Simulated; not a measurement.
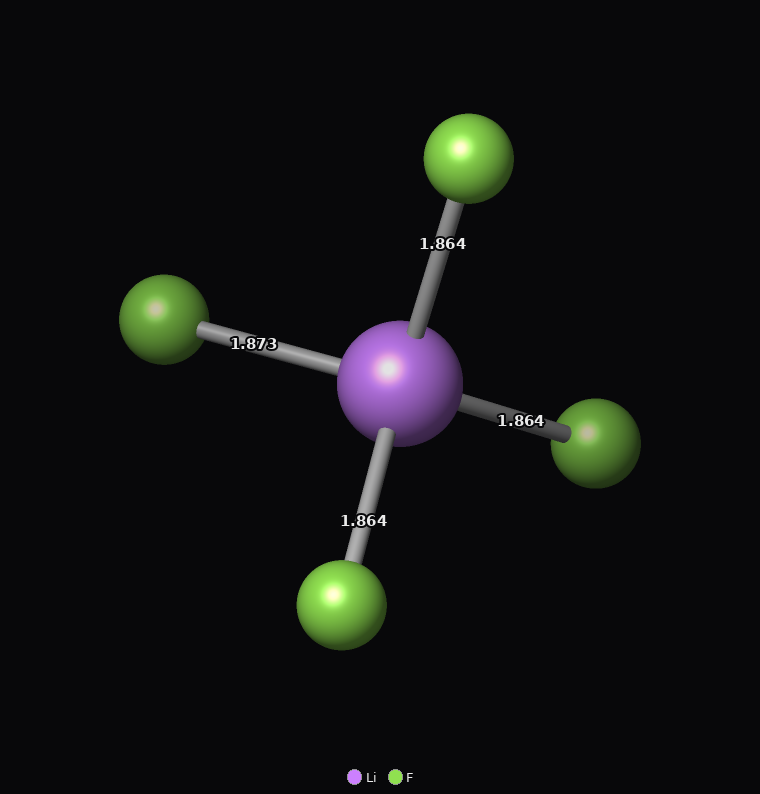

The surroundings of site Li1 (at 0.333, 0.667, 0.381) in LiF in space group P6_3mc, with bond lengths in Å.

The cell is taken from coordinates from a relaxation with DFT, HSE06, plane waves, PAW.

```
CELL_PARAMETERS angstrom
3.08723 0.00000 0.00000
-1.54362 2.67362 0.00000
0.00000 0.00000 4.83895
ATOMIC_POSITIONS crystal
Li 0.33333 0.66667 0.38107
Li 0.66667 0.33333 0.88107
F 0.33333 0.66667 0.99392
F 0.66667 0.33333 0.49392
```

Bond valence s = exp((R0 − d)/b), R0 fitted to published crystal structures with b = 0.37 Å; R0 in Å: Li+–F 1.348.

Calculate the bond-valence sum of Li1 from the bonds drawn.

3 × 0.248 + 1 × 0.242 = 0.99 v.u., against a formal valence of 1: a close match.

And over the whole structure?

```json
{"site": "Li1", "x, y, z": "0.333, 0.667, 0.381", "formal valence": "+1", "bond-valence sum": "1.02", "difference": "0.02"}
{"site": "F1", "x, y, z": "0.333, 0.667, 0.994", "formal valence": "−1", "bond-valence sum": "1.02", "difference": "0.02"}
```

These sums include all anions within 5 Å. The global instability index (root mean square of the differences over all atoms) is 0.02 v.u.: little strain.

Timing: the HSE06 relaxation behind this (4 atoms in its input) took 68 s on 2 threads of Arm Neoverse V2, with a peak memory of 0.85 GiB. Launch command: `dft run input.yaml --threads 2 --pin off --max-ram 2211MiB --backend cpu --events-out ev --progress --plain --runs-dir out`. The host was shared, so the time is rough. The program was a development build.
